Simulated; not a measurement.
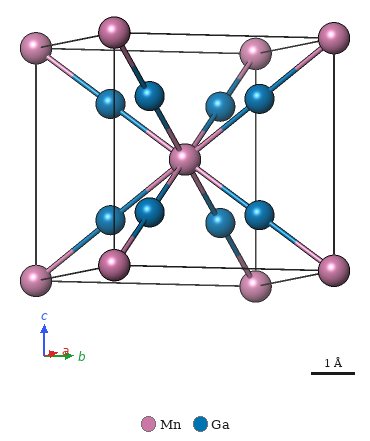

Lattice vibrations of solid MnGa4, space group Im-3m (No. 229), at the zone centre. The picture is a ball-and-stick view of the conventional cell (2 times the calculation's cell), seen from a free direction. Lengths and directions refer to the drawn axes.

Theory: DFT PBEsol, scalar-relativistic, plane waves, PAW.

Input
```yaml
crystal:
  lattice:
    - [-2.7549818551, 2.7549818551, 2.7549818551]
    - [2.7549818551, -2.7549818551, 2.7549818551]
    - [2.7549818551, 2.7549818551, -2.7549818551]
  atoms:
    - { symbol: Mn, position: [0.0, 0.0, 0.0], spin: 0.58 }
    - { symbol: Ga, position: [0.0, 0.0, 0.5] }
    - { symbol: Ga, position: [0.0, 0.5, 0.0] }
    - { symbol: Ga, position: [0.5, 0.0, 0.0] }
    - { symbol: Ga, position: [0.5, 0.5, 0.5] }
basis:
  ecutwfc: 420
kpoints:
  mp_grid: { grid: [10, 10, 10] }
hamiltonian:
  xc: pbesol
scf:
  occupations: { method: gaussian, width: 0.2 }
output:
  eigenvalues: true
  populations: true
magnetization:
  spin_polarized: true
phonons:
  method: dfpt
  eigenvectors: true
```

Launched with:
```bash
dft run input.yaml --threads 2 --pin off --max-ram 6144MiB --backend cpu --events-out ev --progress --plain --runs-dir out
```

The frequencies depend somewhat on the k-mesh and the smearing.

Question: List the optical modes.

Answer: The calculation's cell holds 5 atoms, so there are 12 optical modes, in 5 levels. The optical modes span E_u + T₂u + 2T₁u + A₂u. No level is unstable.

```csv
level,symmetry,frequency (cm⁻¹),activity
1,E_u,54,silent
2,T₂u,157,silent
3,T₁u,184,infrared-active
4,A₂u,204,silent
5,T₁u,348,infrared-active
```

In this calculation the crystal has no gap, so free carriers would screen its infrared response.

The displacement patterns (one member of each degenerate set):

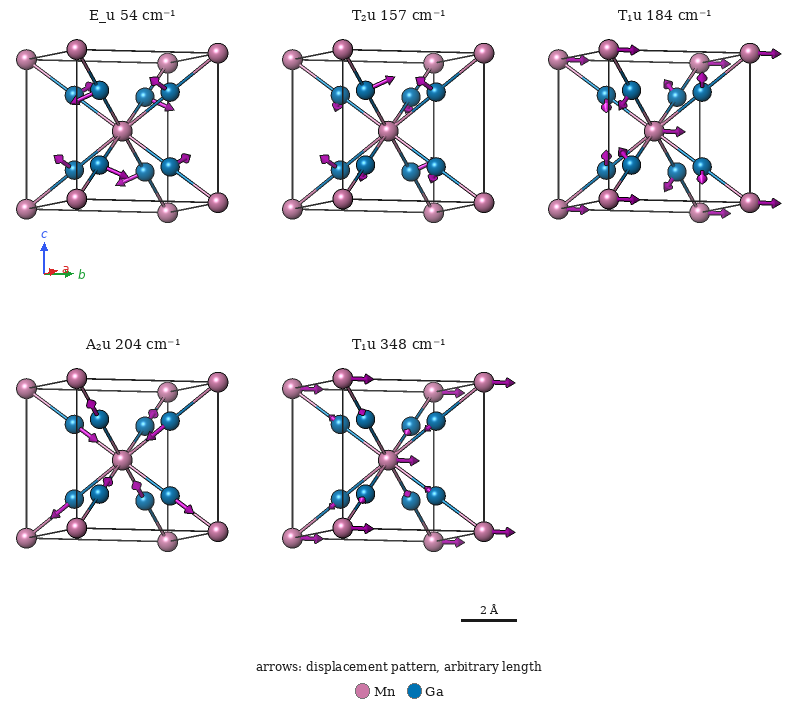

Time and hardware: the PBEsol phonon run behind this needed 7.5 min of wall time on 2 threads of Arm Neoverse V2, with a peak memory of 4.1 GiB. The host was shared, so the time is rough. The program was a development build.
